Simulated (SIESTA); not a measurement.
## A series of single points on MnO

System: MnO (P6₃mc, 4 atoms in the cell).
Method: Kohn-Sham DFT of a periodic cell, PBEsol, PseudoDojo 0.4 standard, converted to PSML, spin-polarised (SIESTA 5.4.2).

The 7 runs differ only in the geometry, by an even scaling of the cell at fixed fractional positions. The structure derives from an entry of the Crystallography Open Database.

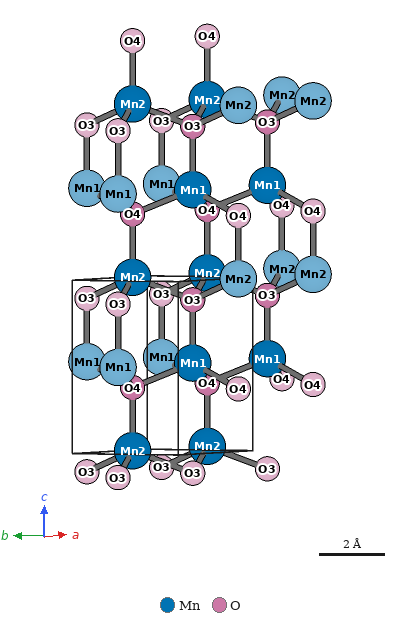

Figure 1. The structure of run 4 (ball-and-stick view of the cell of the calculation, repeated 2 × 1 × 2, seen at an oblique angle; neighbours outside the cell are drawn fainter; atoms are numbered from 1 in the order of the input). An atom can appear more than once, as a periodic image.

**Input of run 4**
```
SystemName                      MnO
SystemLabel                     MnO
NumberOfSpecies                 2
NumberOfAtoms                   4
%block ChemicalSpeciesLabel
  1  25 Mn
  2   8 O
%endblock ChemicalSpeciesLabel

LatticeConstant                 1.0 Ang
%block LatticeVectors
     3.3717000000     0.0000000000     0.0000000000
    -1.6858500000     2.9199778539     0.0000000000
     0.0000000000     0.0000000000     5.3855000000
%endblock LatticeVectors
AtomicCoordinatesFormat         Fractional
%block AtomicCoordinatesAndAtomicSpecies
     0.6666666667     0.3333333333     0.5109600000  1  Mn
     0.3333333333     0.6666666667     0.0109600000  1  Mn
     0.6666666667     0.3333333333     0.8754700000  2  O
     0.3333333333     0.6666666667     0.3754700000  2  O
%endblock AtomicCoordinatesAndAtomicSpecies

%block kgrid.MonkhorstPack
    9   0   0  0.0
    0   9   0  0.0
    0   0   5  0.0
%endblock kgrid.MonkhorstPack
XC.Functional                   GGA
XC.Authors                      PBEsol
PAO.BasisSize                   DZP
PAO.EnergyShift                 0.003 Ry
Mesh.Cutoff                     800 Ry
Spin                            polarized
%block DM.InitSpin
    1   4.000
    2   4.000
    3   0.000
    4   0.000
%endblock DM.InitSpin
OccupationFunction              FD
ElectronicTemperature           0.05 eV
MaxSCFIterations                200
SCF.MustConverge                false
SCF.Mixer.Method                Pulay
SCF.Mixer.Weight                0.1
SCF.Mixer.History               10
SCF.DM.Tolerance                5.0e-05
SCF.H.Tolerance                 1.0e-03 eV
WriteForces                     true
Charge.Mulliken                 end
Charge.Hirshfeld                end
Charge.Voronoi                  end
SaveRho                         true
SaveElectrostaticPotential      true
%block PAO.Basis
  Mn 5
  n=3 0 2
    2.738 0.000
  n=4 0 2
    7.595 0.000
  n=3 1 2
    3.070 0.000
  n=4 1 1
    7.595
  n=3 2 2
    5.098 0.000
%endblock PAO.Basis
```

Command:
```bash
siesta MnO.fdf > MnO.out 2>&1
```

Lattice vectors (Å) and fractional positions of run 4:
```
   3.371700    0.000000    0.000000
  -1.685850    2.919978    0.000000
   0.000000    0.000000    5.385500
Mn  0.666667  0.333333  0.510960
Mn  0.333333  0.666667  0.010960
O   0.666667  0.333333  0.875470
O   0.333333  0.666667  0.375470
```

Run 5 has the same physical settings and fractional positions; its lattice vectors (Å) are:
```
   3.394030    0.000000    0.000000
  -1.697015    2.939316    0.000000
   0.000000    0.000000    5.421167
```

**Results, with one run withheld**

```csv
run,volume per atom (Å³),"free energy per atom, from the lowest run given (meV)",pressure (GPa)
1,12.460,32.41,11.05
2,12.725,16.75,7.95
3,12.990,6.01,5.07
4,13.255,0.00,2.22
5,13.521,?,?
6,13.786,0.90,−2.56
7,14.051,6.98,−4.75
```

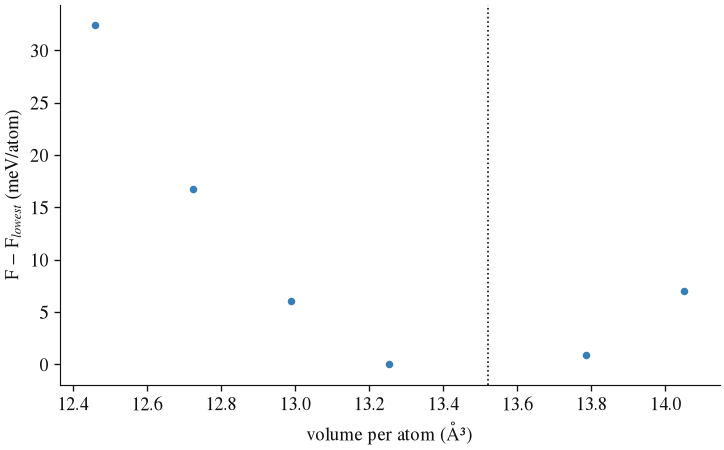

Figure 2. Free energy per atom of the runs given; the dotted line marks run 5.

Fit the runs given and predict run 5.

A cubic polynomial in V^(−2/3) (the Birch–Murnaghan form), fitted to the 6 runs given, misses them by at most 0.05 meV per atom. With x = V^(−2/3) − 0.17912 Å⁻², it reads F = 1.0763 + 2002.1 x + 3.7089e+05 x² − 1.2194e+06 x³ (meV per atom). At run 5 it gives −1.58 meV per atom, and the run itself gives −1.50. The slope of the fit gives a pressure −dF/dV of −0.28 GPa there, and the run prints −0.31 GPa. The fit has its minimum at 13.491 Å³ per atom, where V d²F/dV² gives 125 GPa. Cell shape and fractional positions are held, so this is the stiffness under even scaling; the relaxed bulk modulus wasn't computed.

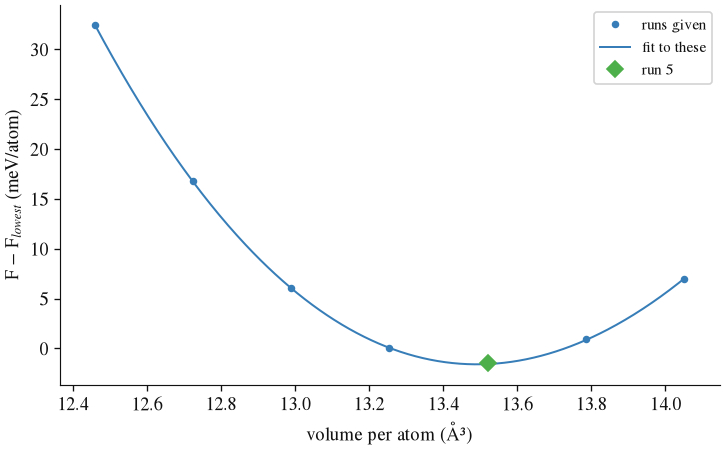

Figure 3. The fit and the withheld run.

**Some lines of the output (run 5)**
```
[...]
outcell: Cell volume (Ang**3)        :     54.0822
stepf: Fermi-Dirac step function
siesta: Etot    =     -6807.372303
siesta: FreeEng =     -6807.388200
        iscf     Eharris(eV)        E_KS(eV)     FreeEng(eV)     dDmax    Ef(eV) dHmax(eV)
siesta: E_KS(eV) =            -6816.6599
siesta: E_KS - E_eggbox =     -6816.6599
siesta: Etot    =     -6816.659909
siesta: FreeEng =     -6816.661937
siesta:         Fermi =      -3.729534
siesta: Cell volume =         54.082242 Ang**3
    Orbital volume contribution        =           2.469565 eV
```

Notes: Points of doubt noted for this run: mulliken charges of long orbitals. With a small basis of atomic orbitals these values can differ much from converged plane-wave results.

Timing: 7 timed runs behind this (PBEsol single point; inputs of 4 atoms) needed 83 to 95 s of wall time each (median 88 s), on one thread of Arm Neoverse V2. Launch command of the longest: `siesta < MnO.fdf > MnO.out 2>&1`. The hosts were shared with other jobs.
